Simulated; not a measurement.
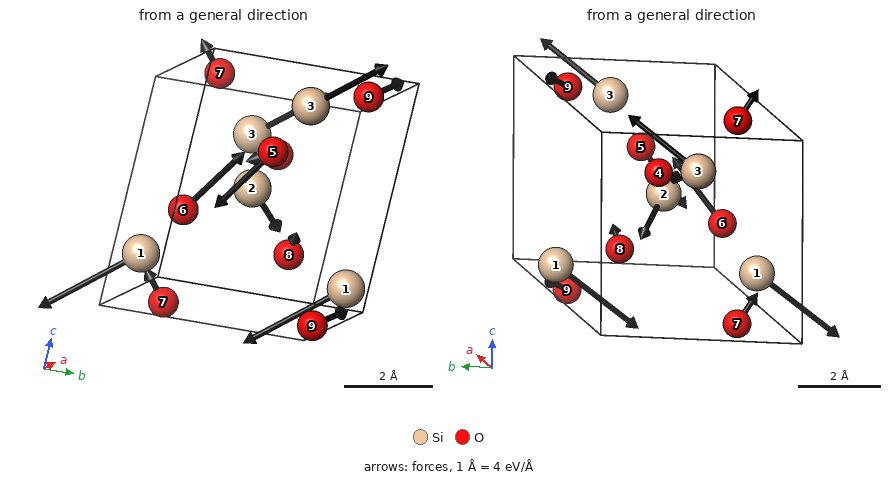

The crystal in a spheres-only representation, seen from two general directions. Lines trace the edges of the simulation cell. The arrows are the computed forces on the atoms.

System: SiO2. Level of theory: DFT PBEsol, scalar-relativistic, plane waves, PAW. Settings were an energy cutoff of 420 eV, a 6×6×4 mesh of k-points, Gaussian smearing of 0.05 eV, no spin polarisation.

Q: Judging by the arrows, is the geometry relaxed?

A: No. The atoms still feel forces of up to about 9 eV/Å, far above a usual threshold of 0.01 to 0.03 eV/Å.

Q: Name the atom under the greatest force.

A: Si1, about 9 eV/Å.

The starting point was a structure as deposited in the Crystallography Open Database. The cell was then strained or its atoms displaced on purpose. A calculation with the program used it as input.

Run time: the PBEsol single point behind this (9 atoms in its input) took 22 s (wall time) on 2 threads of Intel Xeon at 2.5 GHz (Skylake/Cascade Lake), with a peak memory of 0.5 GiB. The host was shared, so the time is rough. The program was a development build.
